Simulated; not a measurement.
Zn15Se17: geometry relaxation (part 3 of 4)

Zn15Se17 (defect cell, 32 atoms in the cell); DFT PBE, scalar-relativistic, plane waves, PAW, no spin polarisation; cutoff 420 eV, 2×2×2 k-mesh, Gaussian smearing of 0.01 eV. The structure derives from a Materials Project entry. It belongs to a series of runs on one base structure; here: Se on a Zn site (a), charge +0, atoms relaxed at the host's cell.

## Trajectory as extended XYZ, continued
```
32
Lattice="5.7318 5.7318 -5.7318 -5.7318 5.7318 5.7318 5.7318 -5.7318 5.7318" Properties=species:S:1:pos:R:3:forces:R:3 step=2 energy=-142778.51430
Se    0.1653    5.5832    0.0657    1.0397  -0.9675  -0.2739
Zn   -0.0240    2.8295    2.9020   -0.2025  -0.1315   0.1481
Zn    0.0001    0.0026    5.7320   -0.0168  -0.0145  -0.0084
Zn    2.8402    2.8954    5.7365    0.0616  -0.0377   0.1821
Zn    5.7252    2.9028    2.8386   -0.0769   0.1051  -0.0363
Zn   -2.8783    5.7349    2.8717    0.1032   0.1687  -0.1134
Zn   -2.8464    2.9014    5.7382    0.0340   0.1146   0.1013
Zn    5.7276    0.0009    0.0007    0.0150  -0.0213   0.0202
Zn    2.8849    5.7573    2.8903    0.0606   0.1254   0.0990
Zn    5.7319   -2.8858    2.8474    0.0247   0.0105   0.0264
Zn   -0.0049    0.0007    0.0012    0.0109   0.0077  -0.0046
Zn    2.8968    2.8296   -0.0219    0.0852  -0.1085  -0.1581
Zn    5.7292    2.8949   -2.8486   -0.0816  -0.0250  -0.0601
Zn    2.8466    0.0027    2.8534   -0.0014  -0.0622   0.0442
Zn    2.8315   -2.8938    5.7353   -0.1489  -0.1260   0.1540
Zn    2.8651    5.7312   -2.8685   -0.1153   0.0738   0.0950
Se    4.2394    1.5382    7.2276   -0.8434   0.6102   0.3953
Se   -1.4298    4.3115    4.2955    0.0510   0.0391  -0.0346
Se   -1.4385    1.4300    7.1524   -0.0583  -0.0545  -0.0616
Se    1.4146    4.3136    7.1774   -0.1087   0.0932   0.0050
Se    4.2866    4.3033    4.2961   -0.0072   0.0235  -0.0027
Se    1.4264    1.4302   10.0295   -0.0830   0.0096   0.0883
Se    1.4279   -1.4228    1.4350   -0.0518   0.0143  -0.0526
Se    4.3025    1.4275    1.4451    0.0158  -0.0050   0.0288
Se    7.1429    1.4252   -1.4363   -0.0744  -0.0605  -0.0329
Se    4.1621   -1.5864    4.2266   -0.2283   0.1327  -0.4143
Se   -1.4447    1.4282    1.4374    0.0360   0.0351  -0.0368
Se    1.5062    4.1809    1.5167    0.3046  -0.1674   0.2612
Se    4.2903    4.3144   -1.4229   -0.0322   0.0783   0.1037
Se    1.4400    1.4320    4.3073   -0.0051   0.0097   0.0095
Se    1.4345   -1.4209    7.1556    0.0026   0.0341  -0.0499
Se    1.4793    7.3196   -1.4769    0.2888   0.0953  -0.4226
32
Lattice="5.7318 5.7318 -5.7318 -5.7318 5.7318 5.7318 5.7318 -5.7318 5.7318" Properties=species:S:1:pos:R:3:forces:R:3 step=3 energy=-142778.97505
Se    0.3073    5.4614    0.0108    0.6667  -0.7728  -1.2832
Zn   -0.0442    2.8121    2.9234   -0.1772  -0.0860   0.1411
Zn   -0.0026    0.0045    5.7325   -0.0407  -0.0204  -0.0440
Zn    2.8278    2.9084    5.7489    0.0585  -0.0430   0.2106
Zn    5.7172    2.9198    2.8308   -0.1766   0.1120  -0.0468
Zn   -2.8816    5.7503    2.8694    0.1473   0.2731  -0.1499
Zn   -2.8422    2.9171    5.7441    0.0295   0.1007   0.0791
Zn    5.7242    0.0022    0.0021    0.0089  -0.0285   0.0704
Zn    2.8979    5.7756    2.9098    0.0418   0.1066   0.1098
Zn    5.7276   -2.8834    2.8487    0.0973  -0.0069   0.0040
Zn   -0.0082    0.0025    0.0021    0.0091   0.0393  -0.0372
Zn    2.9132    2.8109   -0.0381    0.0614  -0.0789  -0.1382
Zn    5.7133    2.8993   -2.8506   -0.2335  -0.1111  -0.1328
Zn    2.8337    0.0059    2.8488   -0.0670   0.0942  -0.0211
Zn    2.8150   -2.9010    5.7416   -0.1047  -0.0835   0.1003
Zn    2.8588    5.7364   -2.8657   -0.0455  -0.0525   0.0315
Se    4.1697    1.5870    7.2537   -0.3628   0.2226   0.2875
Se   -1.4304    4.3220    4.2925    0.0098   0.0268  -0.0305
Se   -1.4432    1.4297    7.1475   -0.0538   0.0001  -0.0164
Se    1.3995    4.3272    7.1841   -0.1313   0.1239  -0.0169
Se    4.2832    4.3060    4.3019    0.0383   0.0229   0.0270
Se    1.4152    1.4321   10.0356   -0.1518   0.0049   0.1326
Se    1.4172   -1.4209    1.4320   -0.0118  -0.0248  -0.0242
Se    4.3040    1.4255    1.4505    0.0482  -0.0366   0.0135
Se    7.1281    1.4237   -1.4390   -0.0228   0.0057  -0.0371
Se    4.1279   -1.5843    4.1868    0.1643   0.2612   0.2599
Se   -1.4473    1.4297    1.4353    0.0361   0.0515  -0.0598
Se    1.5742    4.1225    1.5760    0.1515   0.0356   0.2072
Se    4.2848    4.3251   -1.4155   -0.0020   0.1128   0.1124
Se    1.4397    1.4337    4.3142   -0.0346   0.0042  -0.0024
Se    1.4340   -1.4114    7.1524    0.0068  -0.0290   0.0103
Se    1.5168    7.3427   -1.5267    0.0409  -0.2243   0.2427
32
Lattice="5.7318 5.7318 -5.7318 -5.7318 5.7318 5.7318 5.7318 -5.7318 5.7318" Properties=species:S:1:pos:R:3:forces:R:3 step=4 energy=-142779.30745
Se    0.4003    5.3539   -0.1237    0.1395  -0.3359  -1.2254
Zn   -0.0561    2.8075    2.9344   -0.1270  -0.0469   0.0889
Zn   -0.0055    0.0056    5.7338   -0.0476  -0.0149  -0.0362
Zn    2.8239    2.9128    5.7623    0.0326  -0.0259   0.1529
Zn    5.7101    2.9262    2.8326   -0.1792   0.0938  -0.0490
Zn   -2.8804    5.7657    2.8674    0.1165   0.2448  -0.1283
Zn   -2.8407    2.9249    5.7511    0.0507   0.0980   0.0945
Zn    5.7224    0.0033    0.0056    0.0001  -0.0209   0.0813
Zn    2.9026    5.7861    2.9212    0.0288   0.0960   0.0766
Zn    5.7279   -2.8791    2.8544    0.0768  -0.0279  -0.0242
Zn   -0.0097    0.0052    0.0035    0.0026   0.0563  -0.0310
Zn    2.9179    2.8058   -0.0442    0.0414  -0.0496  -0.0767
Zn    5.6985    2.8980   -2.8534   -0.2519  -0.1108  -0.1328
Zn    2.8283    0.0109    2.8504   -0.0994   0.1677  -0.0637
Zn    2.8079   -2.9032    5.7491   -0.1051  -0.0860   0.1108
Zn    2.8546    5.7374   -2.8608    0.0036  -0.0692  -0.0124
Se    4.1397    1.6055    7.2696    0.0642  -0.0830   0.1391
Se   -1.4320    4.3287    4.2927   -0.0364   0.0156  -0.0188
Se   -1.4454    1.4318    7.1488   -0.0268   0.0192   0.0038
Se    1.3907    4.3357    7.1883   -0.1187   0.1175  -0.0096
Se    4.2824    4.3088    4.3084    0.0279   0.0094   0.0343
Se    1.4070    1.4349   10.0429   -0.1483  -0.0080   0.1270
Se    1.4118   -1.4200    1.4327    0.0177  -0.0309   0.0333
Se    4.3048    1.4251    1.4534    0.0633  -0.0572   0.0055
Se    7.1212    1.4253   -1.4389    0.0069   0.0608  -0.0273
Se    4.1228   -1.5721    4.1899    0.3542   0.1724   0.3079
Se   -1.4481    1.4315    1.4350    0.0285   0.0333  -0.0543
Se    1.5947    4.1127    1.5970    0.1070  -0.0011   0.2158
Se    4.2819    4.3317   -1.4092    0.0232   0.1078   0.0959
Se    1.4368    1.4363    4.3192   -0.0322   0.0103   0.0007
Se    1.4327   -1.4080    7.1548    0.0034  -0.0448   0.0572
Se    1.5273    7.3434   -1.5284   -0.0151  -0.2913   0.2623
32
Lattice="5.7318 5.7318 -5.7318 -5.7318 5.7318 5.7318 5.7318 -5.7318 5.7318" Properties=species:S:1:pos:R:3:forces:R:3 step=5 energy=-142779.50440
Se    0.4465    5.2747   -0.2957    0.0067  -0.0151  -0.3882
Zn   -0.0669    2.8038    2.9451   -0.0354   0.0186  -0.0167
Zn   -0.0090    0.0067    5.7361   -0.0245  -0.0030  -0.0119
Zn    2.8245    2.9135    5.7778   -0.0118   0.0066   0.0727
Zn    5.7009    2.9306    2.8345   -0.1343   0.0632  -0.0288
Zn   -2.8753    5.7823    2.8646    0.0214   0.1430  -0.0534
Zn   -2.8375    2.9322    5.7605    0.0511   0.0786   0.1125
Zn    5.7206    0.0046    0.0115   -0.0056  -0.0073   0.0578
Zn    2.9067    5.7960    2.9326   -0.0202   0.0400  -0.0156
Zn    5.7317   -2.8761    2.8592    0.0366  -0.0650  -0.0632
Zn   -0.0109    0.0091    0.0060   -0.0048   0.0399  -0.0095
Zn    2.9219    2.8014   -0.0460   -0.0123   0.0104   0.0110
Zn    5.6822    2.8933   -2.8574   -0.1742  -0.0422  -0.0704
Zn    2.8249    0.0203    2.8518   -0.1118   0.1714  -0.0709
Zn    2.8023   -2.9068    5.7599   -0.1000  -0.0732   0.1174
Zn    2.8524    5.7355   -2.8573    0.0541  -0.0510  -0.0548
Se    4.1300    1.6093    7.2826    0.3063  -0.2637  -0.0601
Se   -1.4348    4.3345    4.2947   -0.0783   0.0010  -0.0086
Se   -1.4456    1.4352    7.1524    0.0032   0.0240   0.0132
Se    1.3827    4.3440    7.1922   -0.0582   0.0623  -0.0116
Se    4.2823    4.3119    4.3160    0.0220  -0.0176   0.0582
Se    1.3989    1.4367   10.0524   -0.0876  -0.0238   0.0711
Se    1.4088   -1.4189    1.4366    0.0234  -0.0326   0.0734
Se    4.3070    1.4237    1.4556    0.0682  -0.0667   0.0028
Se    7.1165    1.4294   -1.4370    0.0309   0.1056  -0.0113
Se    4.1353   -1.5590    4.2018    0.2400   0.0119   0.1049
Se   -1.4484    1.4322    1.4356    0.0198   0.0083  -0.0395
Se    1.6061    4.1086    1.6137   -0.0414   0.0524  -0.0198
Se    4.2807    4.3376   -1.4018    0.0397   0.0596   0.0439
Se    1.4331    1.4392    4.3248   -0.0075  -0.0027   0.0393
Se    1.4309   -1.4067    7.1606    0.0083  -0.0226   0.0743
Se    1.5324    7.3338   -1.5230   -0.0236  -0.2109   0.0808
32
Lattice="5.7318 5.7318 -5.7318 -5.7318 5.7318 5.7318 5.7318 -5.7318 5.7318" Properties=species:S:1:pos:R:3:forces:R:3 step=6 energy=-142779.60426
Se    0.4854    5.2429   -0.4893   -0.0551   0.0479   0.2116
Zn   -0.0664    2.8461    2.9527   -0.0117   0.0273   0.0045
Zn   -0.0210   -0.0005    5.7431    0.0446   0.0109   0.0321
Zn    2.8651    2.8665    5.8561   -0.1066   0.1024  -0.1561
Zn    5.6634    2.9438    2.8651    0.0298  -0.0022   0.0210
Zn   -2.8528    5.8615    2.8428   -0.1517  -0.1711   0.1575
Zn   -2.8416    2.9612    5.8026   -0.0380  -0.0120   0.0122
Zn    5.7224    0.0039    0.0286   -0.0181   0.0296  -0.1171
Zn    2.8758    5.7964    2.9503   -0.0174   0.0073   0.0097
Zn    5.7522   -2.9163    2.8160   -0.0270   0.0339   0.0725
Zn   -0.0045    0.0173    0.0121   -0.0018  -0.0555   0.0296
Zn    2.9108    2.8143   -0.0257    0.0156  -0.0122   0.0535
Zn    5.5959    2.8553   -2.8876    0.1904   0.1547   0.1637
Zn    2.7896    0.0650    2.8666    0.0089  -0.0311   0.0353
Zn    2.7674   -2.9005    5.8038    0.0227   0.0585   0.0188
Zn    2.9026    5.7085   -2.9076   -0.0034   0.0362   0.0444
Se    4.2415    1.4918    7.2067    0.2125  -0.2381  -0.2509
Se   -1.4693    4.3558    4.3078    0.0388   0.0042  -0.0202
Se   -1.4632    1.4303    7.1622    0.0089  -0.0964  -0.0663
Se    1.3947    4.3333    7.1748    0.0274  -0.0346   0.0841
Se    4.2660    4.3124    4.3566   -0.0168   0.0024   0.0011
Se    1.4007    1.4355   10.0607    0.0240   0.0579  -0.0194
Se    1.3894   -1.4205    1.4758   -0.0386   0.0132  -0.0091
Se    4.3133    1.4167    1.4737   -0.0248   0.0219  -0.0369
Se    7.1030    1.4686   -1.4236   -0.0200  -0.0532  -0.0231
Se    4.1571   -1.5841    4.1833   -0.0632   0.0057  -0.1050
Se   -1.4322    1.4558    1.4314    0.0651  -0.0159  -0.0371
Se    1.5830    4.1429    1.5902   -0.0293   0.0261  -0.0119
Se    4.2886    4.3277   -1.4017   -0.0572  -0.0140  -0.0054
Se    1.4181    1.4610    4.3594    0.0068   0.0130  -0.0004
Se    1.4200   -1.3900    7.2042   -0.0139   0.0223  -0.0012
Se    1.5755    7.3098   -1.5511   -0.0006   0.0603  -0.0918
32
Lattice="5.7318 5.7318 -5.7318 -5.7318 5.7318 5.7318 5.7318 -5.7318 5.7318" Properties=species:S:1:pos:R:3:forces:R:3 step=7 energy=-142779.63246
Se    0.4814    5.2468   -0.4623   -0.0472   0.0498  -0.0071
Zn   -0.0777    2.8454    2.9437   -0.0026  -0.0052   0.0142
Zn   -0.0023   -0.0060    5.7314   -0.0017  -0.0092  -0.0091
Zn    2.8588    2.8698    5.8515    0.0255  -0.0248   0.0276
Zn    5.6588    2.9472    2.8553   -0.0161  -0.0009  -0.0091
Zn   -2.8711    5.8460    2.8723    0.0403   0.0233  -0.0353
Zn   -2.8528    2.9434    5.8034    0.0142   0.0071   0.0008
Zn    5.7352   -0.0064    0.0086    0.0084  -0.0113   0.0036
Zn    2.8815    5.8052    2.9435    0.0018   0.0001   0.0140
Zn    5.7279   -2.9089    2.8341    0.0198  -0.0092  -0.0264
Zn    0.0027   -0.0016    0.0003    0.0063   0.0033  -0.0090
Zn    2.9111    2.8157    0.0017   -0.0030   0.0012  -0.0100
Zn    5.6139    2.8698   -2.8584   -0.0234  -0.0421  -0.0351
Zn    2.7824    0.0698    2.8568    0.0015   0.0126  -0.0105
Zn    2.7856   -2.8827    5.8042   -0.0066  -0.0171  -0.0008
Zn    2.9026    5.7311   -2.8963    0.0050  -0.0194  -0.0240
Se    4.2636    1.4663    7.1989    0.0326  -0.0352  -0.0185
Se   -1.4658    4.3446    4.3117   -0.0290  -0.0078   0.0064
Se   -1.4536    1.4133    7.1454   -0.0072   0.0089   0.0180
Se    1.3992    4.3274    7.1967   -0.0202   0.0243  -0.0094
Se    4.2601    4.3099    4.3494   -0.0097   0.0058  -0.0171
Se    1.4003    1.4529   10.0656   -0.0225  -0.0080   0.0244
Se    1.3860   -1.4248    1.4706    0.0076   0.0071   0.0222
Se    4.3173    1.4109    1.4606    0.0052  -0.0049   0.0040
Se    7.1152    1.4630   -1.4199    0.0115   0.0297   0.0046
Se    4.1411   -1.5674    4.1692    0.0125   0.0023   0.0254
Se   -1.4187    1.4478    1.4152   -0.0021   0.0102   0.0130
Se    1.5710    4.1548    1.5955    0.0022   0.0034  -0.0093
Se    4.2734    4.3276   -1.3966    0.0108   0.0243   0.0215
Se    1.4189    1.4680    4.3499   -0.0070   0.0091  -0.0170
Se    1.4219   -1.3889    7.2013   -0.0072  -0.0038   0.0220
Se    1.5626    7.3222   -1.5633    0.0003  -0.0235   0.0257
32
Lattice="5.7318 5.7318 -5.7318 -5.7318 5.7318 5.7318 5.7318 -5.7318 5.7318" Properties=species:S:1:pos:R:3:forces:R:3 step=8 energy=-142779.63518
Se    0.4755    5.2538   -0.4747   -0.0115   0.0096   0.0261
Zn   -0.0769    2.8499    2.9502   -0.0022  -0.0012  -0.0007
Zn   -0.0005   -0.0072    5.7328    0.0000  -0.0011  -0.0014
Zn    2.8655    2.8626    5.8565    0.0003  -0.0004  -0.0005
Zn    5.6536    2.9420    2.8569    0.0027   0.0028  -0.0026
Zn   -2.8658    5.8515    2.8685   -0.0022   0.0013  -0.0007
Zn   -2.8545    2.9427    5.8107    0.0004   0.0026   0.0034
Zn    5.7351   -0.0068    0.0021   -0.0016   0.0017  -0.0036
Zn    2.8772    5.8044    2.9496    0.0009   0.0017  -0.0004
Zn    5.7340   -2.9105    2.8266    0.0009  -0.0025   0.0020
Zn    0.0036   -0.0034    0.0010    0.0011   0.0002  -0.0009
Zn    2.9049    2.8229    0.0012    0.0024  -0.0035  -0.0023
Zn    5.6085    2.8624   -2.8632   -0.0010   0.0022  -0.0007
Zn    2.7868    0.0743    2.8574   -0.0021  -0.0034  -0.0020
Zn    2.7855   -2.8814    5.8112   -0.0017  -0.0003   0.0035
Zn    2.9062    5.7250   -2.9048    0.0025  -0.0005   0.0008
Se    4.2722    1.4562    7.1930    0.0257  -0.0266  -0.0223
Se   -1.4745    4.3437    4.3143    0.0033  -0.0008   0.0023
Se   -1.4552    1.4115    7.1497    0.0004  -0.0017  -0.0010
Se    1.3991    4.3284    7.1889   -0.0008   0.0020   0.0055
Se    4.2584    4.3089    4.3502   -0.0012  -0.0011   0.0005
Se    1.3994    1.4522   10.0665   -0.0028   0.0022   0.0026
Se    1.3855   -1.4234    1.4776   -0.0015   0.0016  -0.0020
Se    4.3169    1.4113    1.4556   -0.0041   0.0037   0.0049
Se    7.1163    1.4710   -1.4175    0.0011  -0.0036   0.0024
Se    4.1427   -1.5700    4.1688   -0.0062   0.0025  -0.0064
Se   -1.4154    1.4506    1.4183    0.0017  -0.0003  -0.0015
Se    1.5650    4.1619    1.5944    0.0004   0.0024  -0.0025
Se    4.2756    4.3284   -1.3967   -0.0020   0.0038   0.0025
Se    1.4194    1.4693    4.3505    0.0009   0.0016  -0.0002
Se    1.4199   -1.3888    7.2090   -0.0019   0.0011  -0.0012
Se    1.5666    7.3187   -1.5646   -0.0019   0.0040  -0.0034
32
Lattice="5.7318 5.7318 -5.7318 -5.7318 5.7318 5.7318 5.7318 -5.7318 5.7318" Properties=species:S:1:pos:R:3:forces:R:3 step=9 energy=-142779.63551
Se    0.4762    5.2518   -0.4732   -0.0096   0.0083   0.0070
Zn   -0.0778    2.8507    2.9498   -0.0009  -0.0007   0.0005
Zn   -0.0004   -0.0065    5.7309    0.0005  -0.0004   0.0002
Zn    2.8671    2.8610    5.8596    0.0007  -0.0008  -0.0005
Zn    5.6544    2.9436    2.8570   -0.0016   0.0009  -0.0009
Zn   -2.8644    5.8535    2.8671    0.0002  -0.0018  -0.0007
Zn   -2.8547    2.9437    5.8117    0.0010   0.0015   0.0013
Zn    5.7353   -0.0072    0.0031   -0.0006   0.0007  -0.0010
Zn    2.8772    5.8056    2.9495    0.0003   0.0013   0.0008
Zn    5.7329   -2.9104    2.8282    0.0003   0.0007   0.0001
Zn    0.0030   -0.0034   -0.0008    0.0002  -0.0006   0.0006
Zn    2.9065    2.8215    0.0011    0.0000  -0.0002   0.0000
Zn    5.6064    2.8608   -2.8646    0.0020  -0.0003  -0.0007
Zn    2.7847    0.0738    2.8570   -0.0008   0.0009  -0.0004
Zn    2.7842   -2.8810    5.8120   -0.0009  -0.0008   0.0002
Zn    2.9064    5.7266   -2.9034   -0.0003  -0.0001  -0.0005
Se    4.2790    1.4492    7.1871    0.0039  -0.0042  -0.0055
Se   -1.4744    4.3442    4.3150   -0.0004   0.0005  -0.0006
Se   -1.4549    1.4116    7.1492   -0.0003  -0.0005   0.0006
Se    1.3999    4.3280    7.1910    0.0003  -0.0002   0.0012
Se    4.2570    4.3087    4.3502    0.0008  -0.0008   0.0009
Se    1.4000    1.4524   10.0662   -0.0005   0.0017   0.0001
Se    1.3838   -1.4229    1.4771   -0.0010  -0.0007  -0.0001
Se    4.3169    1.4113    1.4573    0.0000   0.0001   0.0006
Se    7.1157    1.4706   -1.4169   -0.0006   0.0001  -0.0002
Se    4.1401   -1.5696    4.1688    0.0039  -0.0013  -0.0016
Se   -1.4154    1.4510    1.4176    0.0004   0.0000   0.0008
Se    1.5657    4.1620    1.5939    0.0018  -0.0014  -0.0020
Se    4.2757    4.3280   -1.3973   -0.0019   0.0007   0.0002
Se    1.4194    1.4709    4.3502    0.0006  -0.0002   0.0007
Se    1.4192   -1.3873    7.2087    0.0008   0.0006   0.0009
Se    1.5657    7.3196   -1.5631    0.0017  -0.0032  -0.0019
```

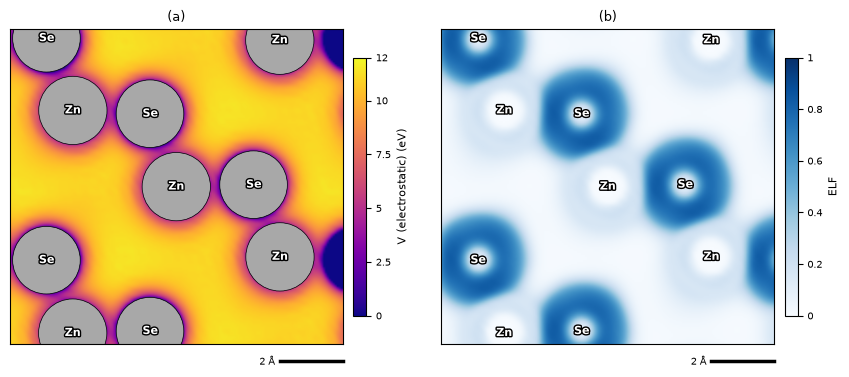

*(a) electrostatic potential (local pseudopotential plus Hartree) felt by an electron; (b) electron localisation function on the (001) plane of the calculation cell. Grey discs, where drawn, cover atomic cores.*

Zn–Se (2.48 Å): the ELF is about 0.60 at the midpoint. Outside the cores the potential energy rises away from the atoms and is highest about 2.3 Å from the nearest atoms; outside the discs it spans about 10 eV, and its zero is arbitrary. The plotted fields are those of the smooth pseudo-waves, so they aren't physical inside the PAW spheres.

The run was set up as follows.

Cost: the PBE relaxation behind this (32 atoms in its input) took 6.9 min of wall time on 4 threads of Arm Neoverse V2, with a peak memory of 3.8 GiB. The command was `dft run input.yaml --threads 4 --pin off --max-ram 10240MiB --backend cpu --events-out ev --progress --plain --runs-dir out`. The machine was shared with other jobs. The program was a development build.
